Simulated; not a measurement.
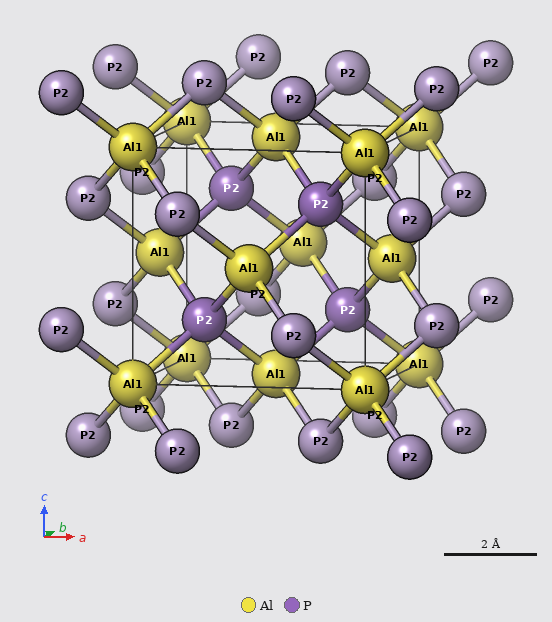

*The structure as given in the input (ball-and-stick view of the cell 4 times as large as that of the calculation, set on its symmetry axes, seen slightly off an axis; neighbours outside the cell are drawn fainter; atoms are numbered from 1 in the order of the input).*

**Phonon calculation, with input and output: AlP**

AlP (F-43m, 2 atoms in the cell), computed with DFT PBEsol, scalar-relativistic, plane waves, PAW, no spin polarisation.

The structure derives from an entry of the Crystallography Open Database. It belongs to a series of runs on one base structure; here: zone-centre phonons at 16 GPa. Figures and captions count atoms from 1; the log counts them from 0 in places.

### Output
```
Engine: dft, aarch64-unknown-linux-gnu
Pseudopotentials: kind: paw
Pseudopotential: Al, paw, valence charge 3, recommended cutoff 420 eV (normal), Al.paw
Pseudopotential: P, paw, valence charge 5, recommended cutoff 420 eV (normal), P.paw
Functional definition: PBEsol
  exchange = pbesol_x
  correlation = pbesol_c
Crystal: 2 atoms, lattice volume = 35.622 Å³
Basis set: ecut = 420 eV, 725 PW (Γ), exchange–correlation on 50×50×50 points (8 copies of the dense FFT grid, shifted against one another)
Bands: 8, of which v1, the nominal top of the filled ones, is band 4 counted from 1 (3 counted from 0)
Symmetry: 24 space group operations
k-points: 171 of 1000 (irreducible under 4 space group operations, time reversal used)
Non-local potential: Al, projectors of the file, l = 0: 2, l = 1: 2, l = 2: 1
Non-local potential: P, projectors of the file, l = 0: 2, l = 1: 2, l = 2: 2
PAW form: soft (Blöchl's): semilocal exchange-correlation on the pseudo side does not see the compensation charge
PAW frozen core: Al, regenerated for the run's functional, and the local potential with it (the file was generated under x = pbe(κ = 0.804, μ = 0.2195149727645171), c = pbe(β = 0.06672455060314922))
PAW frozen core: P, regenerated for the run's functional, and the local potential with it (the file was generated under x = pbe(κ = 0.804, μ = 0.2195149727645171), c = pbe(β = 0.06672455060314922))
PAW one-centre angular grid: Al, 110 points (default); XC on 64 Gauss nodes
PAW one-centre angular grid: P, 110 points (default); XC on 64 Gauss nodes
Initial density: superposition of atomic densities (neutral atoms: chi_scale 0, normalization atom), corrected by the library's trained network
Initial wavefunctions: pseudopotential atomic-orbital guess
Functional: x = pbesol(κ = 0.804, μ = 0.12345679012345678), c = pbesol(β = 0.046)
SCF iter   1: F=—  HF=-1265.501556 eV  |F-HF|=—  |Δ(HF+E_count)|=         —  Δρ=3.29e-3  dr2=6.09e-3  ethr=1.77e-3  ⟨swp⟩=5.0  Hψ=10031  notcnv=0  defer=321
preconditioner: auto → none  [insulator: Δε(μ)=1.099 eV  Ē_g=10.545 eV  n_scr=8 (ndim 8)  ℏωp=17.6 eV  f_vac=0.000  ε∞_Penn≈3.8]
SCF iter   2: F=—  HF=-1265.499809 eV  |F-HF|=—  |Δ(HF+E_count)|=   1.75e-3  Δρ=9.89e-4  dr2=3.09e-4  ethr=7.61e-5  ⟨swp⟩=2.8  Hψ=3656  notcnv=0  defer=330
SCF iter   3: F=—  HF=-1265.499833 eV  |F-HF|=—  |Δ(HF+E_count)|=   2.39e-5  Δρ=3.47e-4  dr2=3.06e-5  ethr=3.86e-6  ⟨swp⟩=2.3  Hψ=1781  notcnv=0  defer=337
SCF iter   4: F=—  HF=-1265.499844 eV  |F-HF|=—  |Δ(HF+E_count)|=   1.09e-5  Δρ=3.99e-5  dr2=2.98e-7  ethr=3.82e-7  ⟨swp⟩=2.1  Hψ=1948  notcnv=0  defer=309
SCF iter   5: F=—  HF=-1265.499845 eV  |F-HF|=—  |Δ(HF+E_count)|=   3.90e-7  Δρ=2.26e-6  dr2=3.12e-9  ethr=3.72e-9  ⟨swp⟩=2.5  Hψ=2082  notcnv=0  defer=297
SCF iter   6: F=—  HF=-1265.499845 eV  |F-HF|=—  |Δ(HF+E_count)|=  5.57e-10  Δρ=6.15e-7  dr2=1.31e-10  ethr=1.25e-12  ⟨swp⟩=11.8  Hψ=11341  notcnv=0
SCF iter   7: F=-1265.499845 eV  HF=-1265.499845 eV  |F-HF|=0.00e0  |Δ(HF+E_count)|=  2.89e-11  Δρ=7.48e-8  dr2=1.69e-12  ethr=1.25e-12  ⟨swp⟩=6.0  Hψ=5208  notcnv=0
SCF 1 converged in 7 iterations: F = -1265.499845 eV  dr2 = 1.69e-12
  greatest PAW one-centre occupation: 0.784 electrons in one spin orbital (limit 2), on the P atom at site 1 (counted from 0), in its partial waves of l = 0
NSCF: frozen V_eff on 2 k-points
DFPT response loops at Γ: preconditioner auto → none (the input reference at scf.mixing.eps_inf says where Resta's filter doesn't serve); β = 0.50; Broyden in place of MSR1
── the response to a field inside a basis, on 10×10×10 k-points: an SCF that follows is theirs, and a resumed run solves both again ──
Bands: 5, of which v1, the nominal top of the filled ones, is band 4 counted from 1 (3 counted from 0)
k-points: 110 of 1000 (irreducible under 6 space group operations, time reversal used)
Initial density: handed on by an earlier stage of this run
Initial wavefunctions: pseudopotential atomic-orbital guess (no wavefunctions were taken with the density)
Eigensolver: Dense (110 Hₖ)
SCF iter   1: F=—  HF=-1265.499751 eV  |F-HF|=—  |Δ(HF+E_count)|=         —  Δρ=7.71e-5  dr2=3.17e-7  ethr=1.00e-1
preconditioner: auto → none  [insulator: Δε(μ)=1.309 eV  Ē_g=8.194 eV  n_scr=8 (ndim 8)  ℏωp=17.6 eV  f_vac=0.000  ε∞_Penn≈5.6]
SCF iter   2: F=-1265.499752 eV  HF=-1265.499752 eV  |F-HF|=1.90e-7  |Δ(HF+E_count)|=   5.24e-7  Δρ=3.95e-5  dr2=7.46e-8  ethr=3.97e-9
SCF 1 converged in 2 iterations: F = -1265.499752 eV  dr2 = 7.46e-8
DFPT response loops at Γ: mixed as the last ones told, above
SCF converged after 7 iterations
Free energy (F): -1265.499845 eV
Harris-Foulkes:  -1265.499845 eV  (|F-HF|=0.00e0)
Internal energy: -1265.499845 eV  (E = F + TS)
E sigma→0 (E₀):  -1265.499845 eV
Fermi energy:    6.357011 eV
--- Per-component energies (eV) ---
  E_band       = 12.422579
  E_kinetic    = 98.306374
  E_local      = -72.298104  (includes V_loc(G=0)·N_el)
  E_nonlocal   = 46.410396
  E_hartree    = 22.193938
  E_xc         = -102.476388
  E_vxc        = -92.452617  (∫ρ·V_xc dr)
  E_paw        = -1009.656583  (= ΣΔE_a)
  E_vpaw       = -11.931337  (= ΣTr[D̂ρ^β])
  E_aug_tail   = 0.000000  (compensation charges beyond the density's cutoff)
  E_ewald      = -248.044711
  E_core_change = 0.065235  (= ΣΔE_core)
  E_smearing   = -0.000000  (= −TS)
  E_closure    = 0.000000  (closes the sum)
  Σ components = -1265.499845   (vs F -1265.499845, Δ=0.00e0)
--- Band table (eV; the first three rows and the last of 171) ---
  k-point 0: bands = ["-5.9857", "6.3570", "6.3570", "6.3570", "10.7011", "11.0357", "11.0357", "11.0357"]
  k-point 1: bands = ["-5.8568", "5.4552", "6.2443", "6.2443", "10.7208", "11.2562", "11.2562", "11.7054"]
  k-point 2: bands = ["-5.4815", "3.7584", "5.9931", "5.9931", "10.3170", "11.6047", "11.6047", "13.3240"]
  k-point 170: bands = ["-3.1605", "1.0269", "2.5010", "3.5303", "10.4426", "11.9813", "13.0799", "13.8403"]
--- Phonons (Γ-DFPT): 2 representative perturbations + reference, on 171 of 1000 k-points (Σ response iterations 6) ---
  k mesh reduced under 4 symmetry operations, with k and −k counted as one. Each operation leaves every solved perturbation unchanged. A smaller set is not considered because the run solves the response to a homogeneous field
  ASR residual: 1.219e-5 → 0.000e0 eV/Å²; symmetrization residual: 4.472e-7 eV/Å²
  ASR residual per site (eV/Å²): 3.51e-6 1.22e-5
  Γ frequencies (cm⁻¹): 0.00 0.00 0.00 511.96 511.96 511.96
  ε∞ (high-frequency dielectric tensor):
        8.286537    -0.000000    -0.000000
       -0.000000     8.286537     0.000000
       -0.000000     0.000000     8.286537
  ε⁰ (static dielectric tensor: ions relaxed, cell fixed):
        9.981115    -0.000000    -0.000000
       -0.000000     9.981115     0.000000
       -0.000000     0.000000     9.981115
  ε⁰ − ε∞ (ionic part):
        1.694578     0.000000     0.000000
        0.000000     1.694578    -0.000000
        0.000000    -0.000000     1.694578
  softest optical mode at Γ: 511.96 cm⁻¹; the repairs (sum rule, projections) moved no ω² at Γ by more than (0.37 cm⁻¹)²
  Born effective charges Z* (e; rows j = field, columns β = displacement):
    site 0:
         2.15330    0.00000    0.00000
         0.00000    2.15330    0.00000
        -0.00000    0.00000    2.15330
    site 1:
        -2.15330   -0.00000   -0.00000
        -0.00000   -2.15330   -0.00000
         0.00000   -0.00000   -2.15330
  Z* charge neutrality: 8.427e-5 e pre-enforcement
  solved inside a basis spanned on kpoints, on 10×10×10 k-points, its susceptibility summed on 14×14×14: ε∞ is read to err by 2.2e-2, Z* by 7.0e-3 e (field_mesh: kpoints solves on kpoints); Z* is corrected for what the basis lacks
  optical modes at Γ without the LO–TO term, one row a degenerate level:
      ω (cm⁻¹)  modes    IR ((D/Å)²/amu)
        511.96      3            22.2549
  optical modes at Γ + LO–TO along q̂ = [1.0000, 0.0000, 0.0000]:
      ω (cm⁻¹)  modes    IR ((D/Å)²/amu)
        511.96      2            14.8366
        561.88      1             7.4183
  optical modes at Γ + LO–TO along q̂ = [0.0000, 1.0000, 0.0000]:
      ω (cm⁻¹)  modes    IR ((D/Å)²/amu)
        511.96      2            14.8366
        561.88      1             7.4183
  optical modes at Γ + LO–TO along q̂ = [0.0000, 0.0000, 1.0000]:
      ω (cm⁻¹)  modes    IR ((D/Å)²/amu)
        511.96      2            14.8366
        561.88      1             7.4183
```

### File optical_modes.tsv
```
# format = dft-optical-modes/1
# cell_volume_ang3 = 3.5622401922860604e1
# eps_inf = 8.286537010473467e0 -1.850371707708594e-17 -1.9660199394403812e-17 -1.850371707708594e-17 8.286537010473467e0 1.942890293094024e-16 -1.9660199394403812e-17 1.942890293094024e-16 8.286537010473463e0
# One row of degenerate optical modes each, rigid motions of the cell and of its bodies left out; wavenumber_inv_cm is that of the modes' mean omega^2, negative where that is. nan stands for what is not given.
# A row whose q is 0 0 0 is without the LO-TO term; the others hold that term of the approach to the zone centre along q, a Cartesian unit vector.
# oscillator_strength: the sum of Re conj(p) p^T over the row's modes, p that of Z* e/sqrt(mass) over the atoms, about the cell's centre of mass, e the mode's unit eigenvector; ir_intensity: its trace, 23.0708 in its unit to 1 in that of the other. The rows at q 0 0 0 hold the undamped dielectric function at nu cm^-1, of a cell of V A^3: eps_inf + (4.92064e7/V) sum oscillator_strength/(nu_row |nu_row| - nu^2). That is of the vibrations: a cell of net charge Q e and mass M amu holds -(4.92064e7/V) Q^2/(M nu^2) besides, of its free fall, and where the turns of a body are left out the sum lacks their strength.
# q_x	q_y	q_z	wavenumber_inv_cm	degeneracy	ir_intensity[(D/angstrom)^2/amu]	oscillator_strength_xx[e^2/amu]	oscillator_strength_xy[e^2/amu]	oscillator_strength_xz[e^2/amu]	oscillator_strength_yy[e^2/amu]	oscillator_strength_yz[e^2/amu]	oscillator_strength_zz[e^2/amu]
0e0	0e0	0e0	5.119646836528286e2	3	2.2254937482242557e1	3.215458661365661e-1	2.590459488561284e-18	1.4663055798515893e-18	3.21545866136566e-1	-1.9632381862851586e-36	3.21545866136566e-1
1e0	0e0	0e0	5.1196468365282857e2	2	1.4836624988161704e1	9.867514549142349e-36	3.4526108684032865e-19	1.7474705417353902e-18	3.2154586613656594e-1	-4.163336342344337e-17	3.21545866136566e-1
1e0	0e0	0e0	5.618792504243428e2	1	7.418312494080855e0	3.215458661365661e-1	2.2451984017209553e-18	-2.811649618838006e-19	1.5677128503183331e-35	-1.9632381862851586e-36	2.458552390704459e-37
0e0	1e0	0e0	5.119646836528286e2	2	1.4836624988161706e1	3.215458661365661e-1	2.2451984017209584e-18	1.4663055798515897e-18	8.819699689467876e-31	5.325305218065645e-16	3.21545866136566e-1
0e0	1e0	0e0	5.618792504243426e2	1	7.418312494080849e0	3.7072539453993356e-37	3.4526108684032585e-19	-5.632766137785861e-34	3.215458661365659e-1	-5.245863885485312e-16	8.558370920978113e-31
0e0	0e0	1e0	5.1196468365282874e2	2	1.4836624988161706e1	3.215458661365661e-1	2.590459488561288e-18	-2.811649618837999e-19	3.21545866136566e-1	6.824213199075608e-16	1.448312623370263e-30
0e0	0e0	1e0	5.618792504243429e2	1	7.418312494080852e0	9.496789154602398e-36	-3.859516420888687e-33	1.747470541735389e-18	1.5685161332544152e-30	-7.101759490552101e-16	3.21545866136566e-1
```

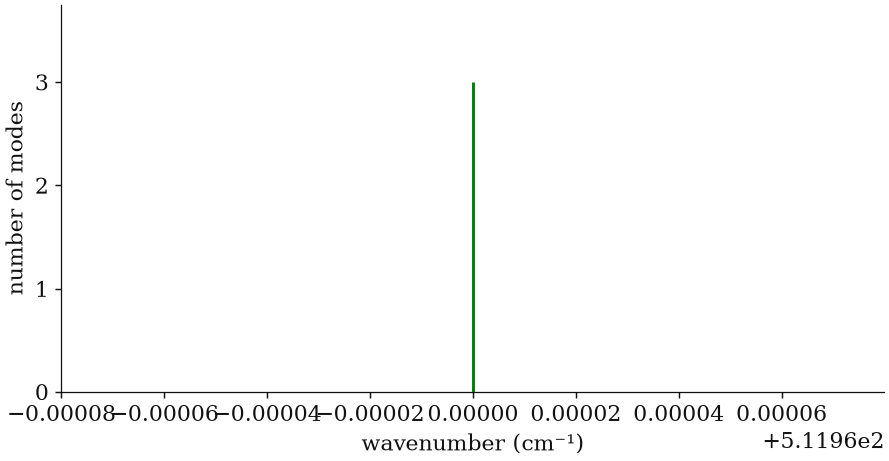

*Optical phonons at the zone centre (no LO–TO term); neighbouring modes closer than 3 cm⁻¹ are counted in one stick.*

3 modes from 512 to 512 cm⁻¹, none imaginary.

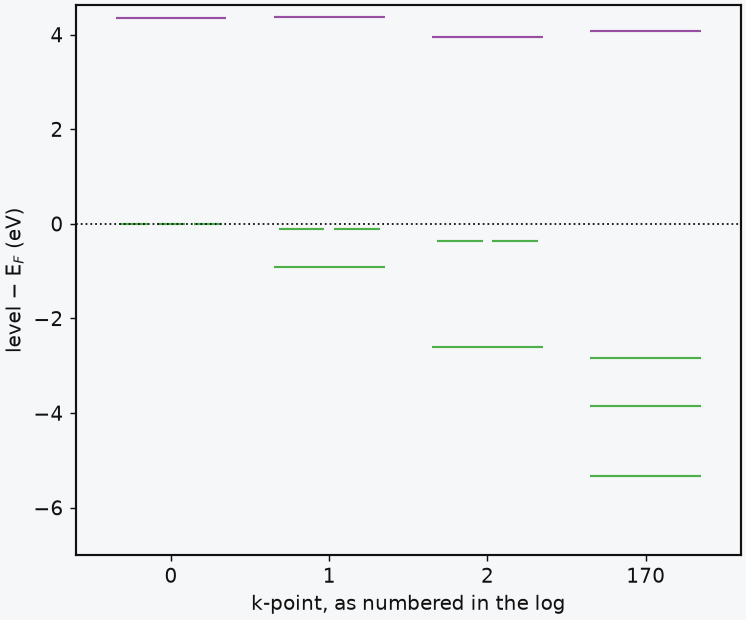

*Kohn–Sham levels near the Fermi level (dotted) at the few k-points that the log prints; levels within 0.02 eV of each other stand side by side.*

Among these points the highest filled and lowest empty levels are 3.96 eV apart; the gap on the full mesh, 1.15 eV, has an edge at a point that isn't printed.

This output came from the following input.

### The input
```yaml
crystal:
  lattice:
    - [0.0, 2.6115463286, 2.6115463286]
    - [2.6115463286, 0.0, 2.6115463286]
    - [2.6115463286, 2.6115463286, 0.0]
  atoms:
    - { symbol: Al, position: [0.0, 0.0, 0.0] }
    - { symbol: P, position: [0.75, 0.75, 0.75] }
basis:
  ecutwfc: 420
kpoints:
  mp_grid: { grid: [10, 10, 10] }
hamiltonian:
  xc: pbesol
scf:
  occupations: { method: fixed }
output:
  eigenvalues: true
phonons:
  method: dfpt
  dielectric: true
  rigid_motions: translations
  eigenvectors: true
```

Launched with:
```bash
dft run input.yaml --threads 1 --pin off --max-ram 3072MiB --backend cpu --events-out ev --progress --plain --runs-dir out
```

### Results in brief

| quantity | value |
| --- | --- |
| outcome | converged |
| space group (tolerance 0.01 Å) | F-43m (216) |
| electrons treated | 8 |
| free energy | −1265.4998 eV |
| Fermi energy | 6.357 eV |
| gap on the k-point mesh | 1.15 eV |
| ε∞ (xx, yy, zz) | 8.29, 8.29, 8.29 |
| Born charges (mean of the diagonal) | Al1 (2.15 e); P2 (−2.15 e) |
| hardware | 1 thread of Arm Neoverse V1, 24 GiB of memory available, shared host |
| wall time | 42 s |
| peak memory | 0.46 GiB |
